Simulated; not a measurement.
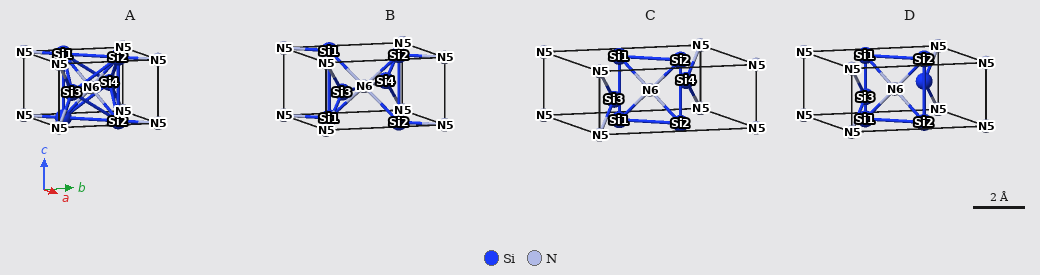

4 geometries from one relaxation of crystalline Si₂N (a generated structure, set up in P4_2/mnm) (coarse preliminary run), in shuffled order. A ball-and-stick model of the cell of the calculation, seen slightly off an axis.

Case: Hf → Si on all its sites, cell and atoms relaxed.

All numbers below come from DFT r2SCAN, scalar-relativistic, plane waves, PAW. Set-up: plane-wave cutoff 500 eV; k-point mesh 6 × 6 × 8; occupations gaussian; smearing width 0.1 eV; no spin polarisation; cell and atoms relaxed; force threshold 0.05 eV/Å; at most 60 steps.

> Put them in the order of the run, from the start to the converged end.

A, B, D, C. They are steps 0, 4, 12, 23, at +11.211 eV per cell of the calculation, +2.816 eV per cell of the calculation, +1.761 eV per cell of the calculation relative to the last. After 19 accepted moves (23 points after the start) the energy has fallen by 11.211 eV per cell of the calculation. The largest force component goes from 1.4 to 0.0012 eV/Å. Pressure: 135.84 GPa at the start and 0.25 GPa at the end. The line search rejected the trial steps at points 6, 14 of the run, counted from 0. The SCF was repeated twice at an unchanged geometry on a basis and grid sized afresh for the cell, which shifted the energy by 0.928 eV per cell of the calculation at most. The largest moves relative to the cell, 0.57 Å, are those of Si1, Si2, Si3 and Si4. Si1 goes along [1 1 0]. N stays in place. Cell: a = b 4.194 → 6.637 Å (+58.3 %), c 2.560 → 2.546 Å (−0.5 %). Volume +149.1 %. Among the contacts that change: Si1–Si2 3.014 → 5.099 Å, Si1–N5 1.753 → 3.343 Å, Si1–Si3 2.486 → 3.824 Å, Si1–Si2 (another image) 2.426 → 2.700 Å. Near contacts open, among them: Si1–N5 (1.75 → 3.34 Å), Si1–Si3 (2.49 → 3.82 Å), Si1–Si4 (2.49 → 3.82 Å), Si2–N5 (1.75 → 3.34 Å). Bond angles that change, for instance: Si1–N6–Si1 93.1° → 86.6°, Si1–N6–Si2 86.9° → 93.4°, N6–Si2–N6 93.1° → 86.6°. The space group stays P4_2/mnm (No. 136).

Limits of the set-up: without a dispersion correction the spacing of layers or molecules that only dispersion holds together is unreliable.

Timing: the r2SCAN cell relaxation behind this (6 atoms in its input) needed 3.4 min on one thread of Intel Xeon at 2.7 GHz, with a peak memory of 0.67 GiB. Launch command: `dft run input.yaml --threads 1 --pin off --max-ram 2560MiB --backend cpu --events-out ev --progress --plain --runs-dir out`. The host was shared, and the program was a development build.
